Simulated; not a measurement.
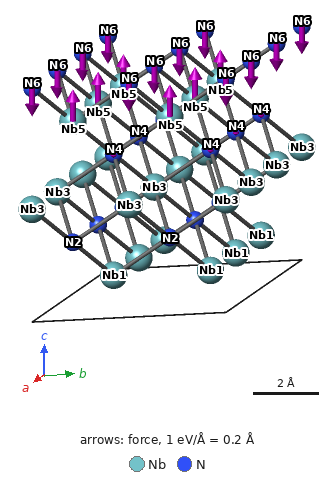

Starting geometry of a slab of composition NbN (cut from the Fm-3m phase) with the computed forces as purple arrows. Style: ball-and-stick. Shown: the 3 × 2 repeat of the cell, outlined in the plane, without the vacuum, slightly off an axis.

Case: clean slab, lower half held. The slab is the (1 1 1) face of NbN. 3 atoms are held fixed.

Level of theory: DFT PBEsol, scalar-relativistic, plane waves, PAW. (plane-wave cutoff 420 eV; k-point mesh 9 × 9 × 1; occupations gaussian; smearing width 0.1 eV; no spin polarisation; dipole correction; atoms relaxed in a fixed cell; force threshold 0.03 eV/Å; at most 70 steps)

> Is this structure relaxed? If not, where do the atoms go?

It isn't relaxed: the largest force vector, on Nb5, is 5.02 eV/Å. The atoms end up moving mostly along the starting forces (cosine between the two patterns 0.91). Over 4 geometry steps the energy falls by 0.910 eV per cell of the calculation. Largest force component left free by the constraints: 5 eV/Å at the start, 0.013 eV/Å at the end. The atom that moves furthest is N6 (0.25 Å along the normal (−c)). Largest moves by element: N 0.25 Å, Nb 0.11 Å. The cell stays as it was. Among the contacts that change: Nb5–N6 2.190 → 2.001 Å, Nb3–Nb5 3.097 → 3.190 Å, N4–Nb5 2.190 → 2.268 Å, Nb3–N4 2.190 → 2.180 Å. Bond angles that change, for instance: Nb5–N6–Nb5 90.0° → 101.4°, N6–Nb5–N6 90.0° → 101.4°, N4–Nb5–N6 180.0° → 168.7°. The run took 3 s on 4 threads of AMD EPYC 9R45 96-Core Processor (Zen 5) (shared host), peak memory 0.58 GiB.
